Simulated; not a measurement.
## A point defect in SiO2: an electron-density study

Supercell: a = 10.22 Å, b = 7.96 Å, c = 9.91 Å, α = 90.00°, β = 90.00°, γ = 90.00°.

The calculation used DFT PBE, scalar-relativistic, plane waves, PAW.

Core electrons are frozen (PAW), so the maps are meaningful between the atoms, not at the nuclei.

### 1. The defect

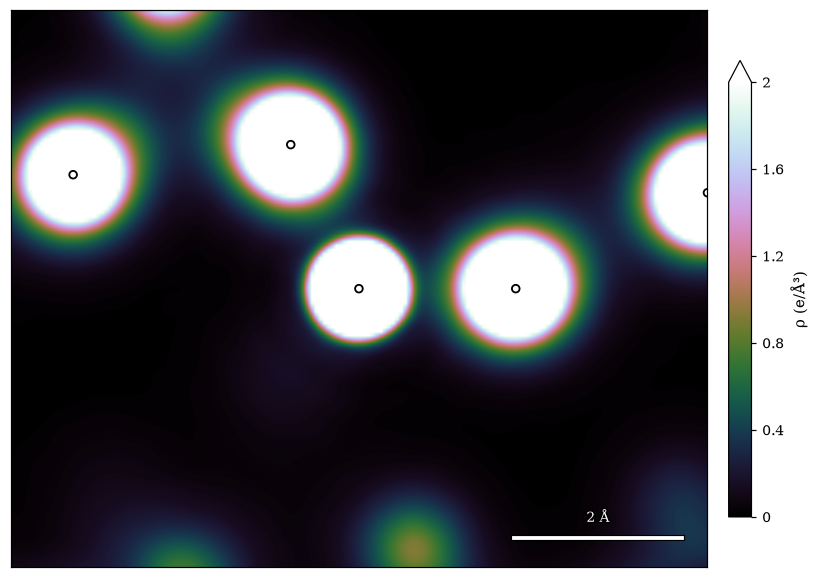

A point defect in SiO2, in a 48-site supercell (relaxed): valence pseudo-density, on a plane through the defect site (centre) and two of its neighbours; periodic copies of the defect may show near the edges. Circles mark nuclei.

Host space group Ima2; k mesh 1×2×1, Gaussian smearing of 0.05 eV; spin-polarised. The whole host distorts in the relaxation (its database cell isn't a minimum at this level), so more than the defect changes. Periodic copies of the defect are only 8.0 Å apart, so its states may overlap. The defect started at one place with small seeded moments; other sites and spin states weren't tried.

> Which defect is it: Mg on a silicon site, an oxygen vacancy or interstitial Li?

Mg on a silicon site: the site holds an atom whose density differs from that of its host twins. Counted by group (filled d shells left out), the cell holds 2 valence electrons fewer than the perfect one.

### 2. Spin

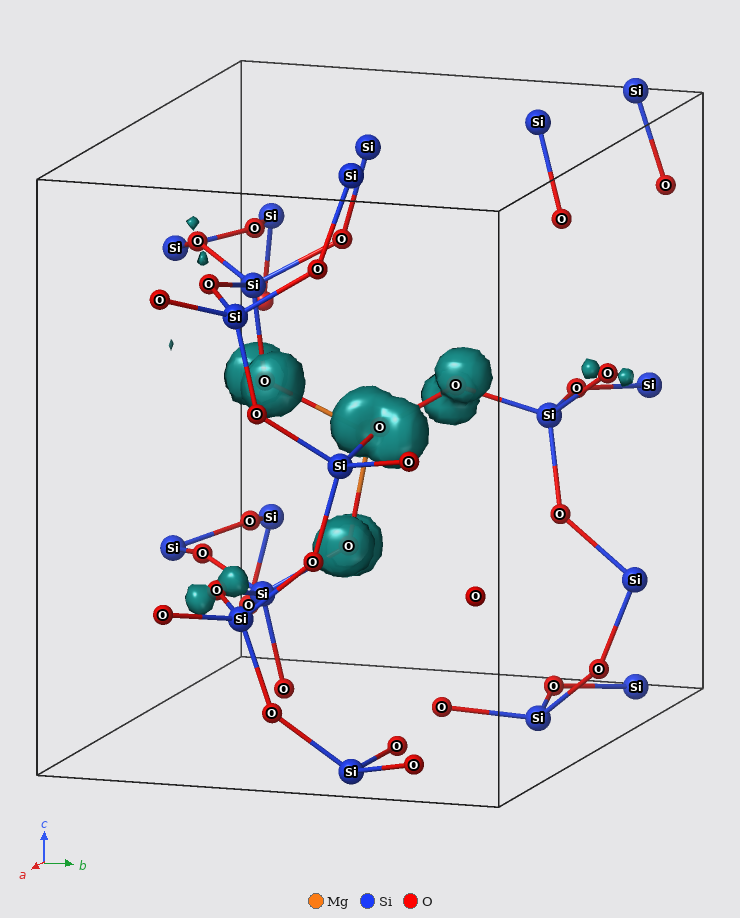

Mg on a silicon site in SiO2 (48-site supercell, relaxed). Spin density (up less down): teal surfaces at +0.1, none at −0.1 e/Å³, in the supercell (defect at the centre) seen slightly off an axis.

> What does the spin density show?

The supercell carries 2.0 μB. The unpaired spin is localised: about 95 % of it stands above the even share that like atoms far from the site hold, and about 80 % lies on the five atoms within 2.0 Å of the site, out of 48. The largest shares are on three O atoms 1.9 Å from the site (65 % together) and one O atom 1.9 Å from the site (15 %). Shares are sums over atomic cells sized by the Bader volumes. Semilocal functionals tend to spread such a state over equivalent atoms; it may sit on fewer of them in truth. Semilocal functionals spread out holes in oxides and halides, where they can trap themselves on one or two anions.

### 3. States near the Fermi level

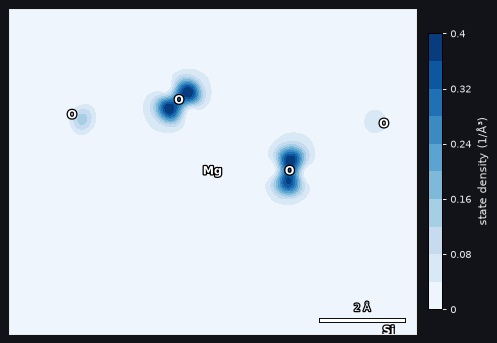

Mg on a silicon site in SiO2 (48-site supercell, relaxed). Density of the Kohn–Sham states between −0.12 and +0.11 eV from the Fermi level, scaled to one electron: a map on a plane through the defect site (centre) and two of its neighbours; periodic copies of the defect may show near the edges.

> Is this a localised defect state, and where does it sit?

The summed density of these states is localised: about 90 % of it stands above the even share that like atoms far from the site hold, and about 70 % lies on the five atoms within 2.0 Å of the site, out of 48. The largest shares are on two O atoms 1.9 Å from the site (60 % together), one O atom 1.9 Å from the site (10 %), one O atom 4.0 Å from the site (under 10 %) and one O atom 3.7 Å from the site (under 10 %). Shares are sums over atomic cells sized by the Bader volumes. Projected on a minimal set of atomic orbitals, a measure other than the cells, its character is O 2p (over 95 %). The window holds 2 spin-orbitals, partly filled, all of one spin. The perfect supercell's gap on this k mesh is 5.7 eV (semilocal functionals narrow gaps, and a coarse mesh can miss the band edges).

### 4. Another window

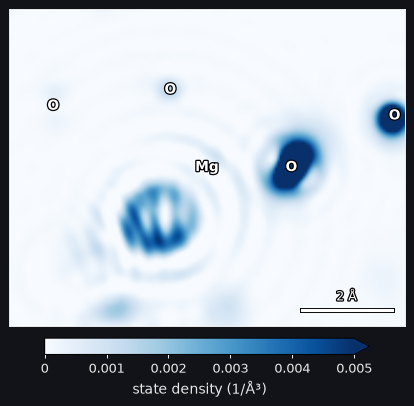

Mg on a silicon site in SiO2 (48-site supercell, relaxed). Density of the Kohn–Sham states between +0.33 and +0.39 eV from the Fermi level, scaled to one electron: a map on a plane through the defect site (centre) and two of its neighbours; periodic copies of the defect may show near the edges.

> Describe this state.

The state is localised: over 95 % of it stands above the even share that like atoms far from the site hold, and about 80 % lies on the five atoms within 2.0 Å of the site, out of 48. The largest shares are on two O atoms 1.9 Å from the site (80 % together).
Shares are sums over atomic cells sized by the Bader volumes.
Projected on a minimal set of atomic orbitals, a measure other than the cells, its character is O 2p (over 95 %).
The window holds 1 spin-orbital, empty, all of one spin.
The perfect supercell's gap on this k mesh is 5.7 eV (semilocal functionals narrow gaps, and a coarse mesh can miss the band edges).

### 5. Changing the charge

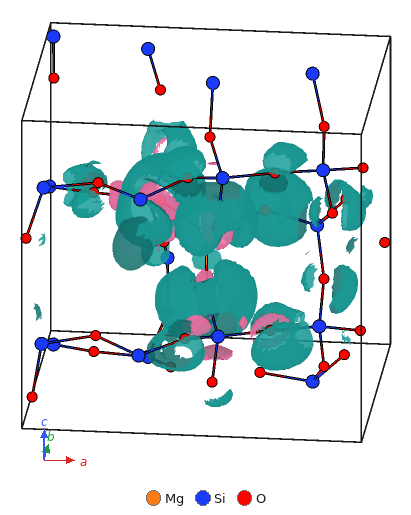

Mg on a silicon site in SiO2 (48-site supercell, charge −1 at the neutral defect's positions). Change of density from the neutral defect, for each electron added, positive where density is gained: teal surfaces at +0.006 and pink ones at −0.006 1/Å³, in the supercell (defect at the centre) seen at an oblique angle (the regions close to the nuclei are left out). Cores are masked to 0.9 Å (Mg), 0.8 Å (Si) and 0.6 Å (O).

Host space group Ima2; k mesh 1×2×1, Gaussian smearing of 0.05 eV; spin-polarised; the charge is compensated by a uniform background, with no correction for the cell's size. The whole host distorts in the relaxation (its database cell isn't a minimum at this level), so more than the defect changes. The Mg atom has relaxed 0.5 Å away from where it was put; distances are from its end position. Periodic copies of the defect are only 8.0 Å apart, so its states may overlap. The defect started at one place with small seeded moments; other sites and spin states weren't tried.

> Where does the charge come from or go?

The map is the change of the whole density, so it holds the host's screening as well as the carrier: about 60 % of it stands above the even share that like atoms far from the site hold, and about 50 % lies on the five atoms within 2.0 Å of the site, out of 48. The largest shares are on two O atoms 1.9 Å from the site (30 % together), two O atoms 1.9 Å from the site (20 % together) and one O atom 3.7 Å from the site (under 10 %).
Shares are sums over atomic cells sized by the Bader volumes.
The moment goes from 2.0 to 1.0 μB.
The moment changes by about one μB, so the electron added is of one spin; this alone doesn't say whether it belongs to the defect or to a host band.

Run times: 2.9 min (neutral defect), 5.5 s (perfect supercell), 20 s (state densities) and 2.8 min (charged defect), on 4 threads of Arm Neoverse V1, on a shared host.
